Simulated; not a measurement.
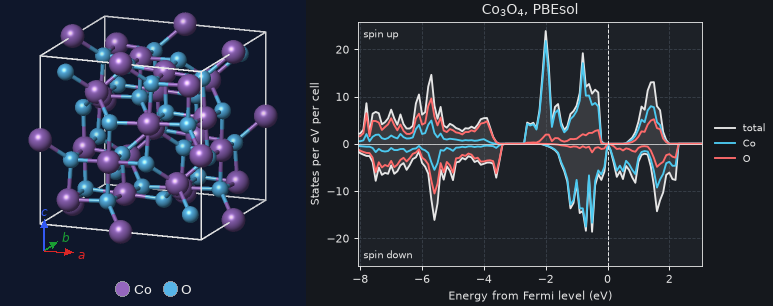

Describe the figure.

Density of states of Co$_{3}$O$_{4}$, space group Fd-3m, 14 atoms in the cell, beside the structure. Method: DFT PBEsol, scalar-relativistic, plane waves, PAW, spin-polarised, 8×8×8 k mesh, 420 eV cutoff, Gaussian smearing of 0.01 eV. Energies are counted from the Fermi level. The partial curves are projected on Löwdin-orthogonalised atomic shells. Spin-down states are drawn negative.

There is a gap; over the k points computed it is 0.13 eV. By projected weight, the top eV of the valence band is Co (85 %) and O (15 %); the bottom eV of the conduction band is Co (80 %) and O (20 %). The upper group of valence states starts about 2.5 eV under the valence-band top (which lies at −0.1 eV on this axis), with a gap beneath it; it holds about 38 electrons a cell. The two spin channels differ: the cell has a net moment of 6.0 μB, with spin up in the majority.

Gaps of Fe, Co and Ni magnets come out somewhat low on these PAW datasets. A lower state was found for this cell.

Run time: the run behind this (14 atoms in its input, 2 SCF iterations) took 50 s of wall time on 4 threads of AMD EPYC 7R43 (Zen 3), with a peak memory of 1.3 GiB. The host was shared with other jobs. The program was a development build.
